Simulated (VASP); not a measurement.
Consider VS.

```
CELL_PARAMETERS angstrom
1.67000 -2.89252 0.00000
1.67000 2.89252 0.00000
0.00000 0.00000 5.78500
ATOMIC_POSITIONS crystal
V 0.02988 0.02356 0.50232
V 0.98822 0.98849 0.99602
S 0.34083 0.65406 0.75144
S 0.68293 0.34683 0.24906
```

Space group P1; changed on purpose from its base cell (atoms moved at random by about 0.05 A); not relaxed (largest force 0.6 eV/Å); computed pressure about −3 GPa in this cell; spin-polarised.

Method: Kohn-Sham DFT of a periodic cell, PBE, VASP PAW PBE potentials, recommended in VASP 6.6.1.

### What will maps of the valence pseudo-density show?

V–S (2.44 Å): ρ is about 0.42 e/Å³ halfway.

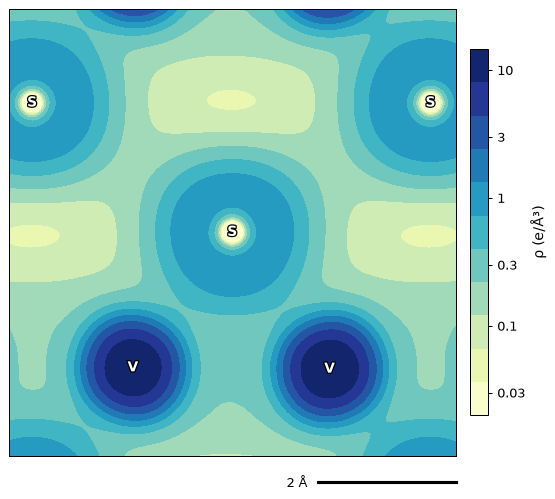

Computed valence pseudo-density on the (110) plane of the conventional cell. 

The density is the valence pseudo-density of a PAW calculation; it isn't the true density close to the nuclei.

The PBE single point behind this (4 atoms in its input) took 13 min of wall time on one MPI rank of AMD EPYC 9R45 (Zen 5). The command was `mpirun -np 1 vasp_std > vasp.out`. The host was shared, so the time is rough.
